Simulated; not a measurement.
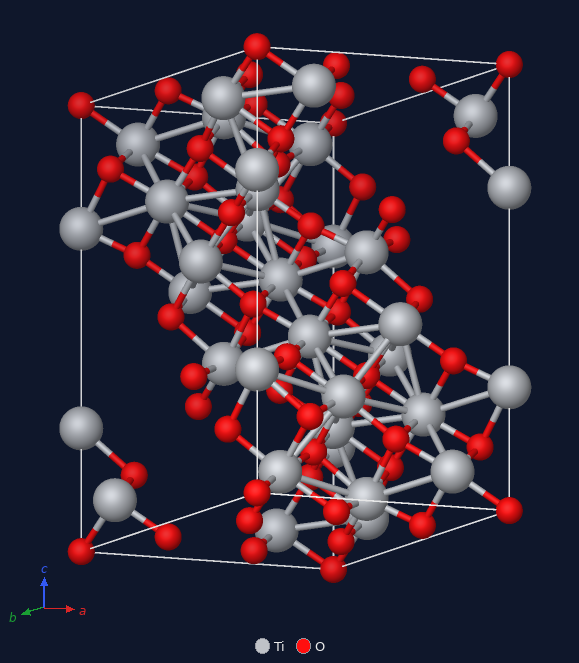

The image is a ball-and-stick drawing of a crystal, viewed from a general direction. The wireframe shows the conventional unit cell.

Characterise what is shown.

The stoichiometry is Ti$_{8}$O$_{13}$. The atoms follow space group R-3 (No. 148); the Bravais lattice is rhombohedral (trigonal R). With Z = 3, the cell contains 24 Ti, 39 O. Counting contacts within bonding distance, the coordination numbers are Ti 9 to 12 (mean 11.2) and O 3 to 6 (mean 3.7). Some metal-metal contacts may not be counted.

The structure was taken from a structure listed in the Materials Project. It was relaxed at fixed volume with DFT r2SCAN, scalar-relativistic, plane waves, PAW.

At this level of theory the run's own cell isn't at rest (compressed, at 20 GPa), so its distances can differ from those at equilibrium, the more so the softer the solid.

The r2SCAN fixed-volume relaxation behind this (21 atoms in its input) needed 2.8 min of wall time on 4 threads of virtual AMD Turin (Zen 5), with a peak memory of 2 GiB. The host was shared, so the time is rough. The program was a development build.
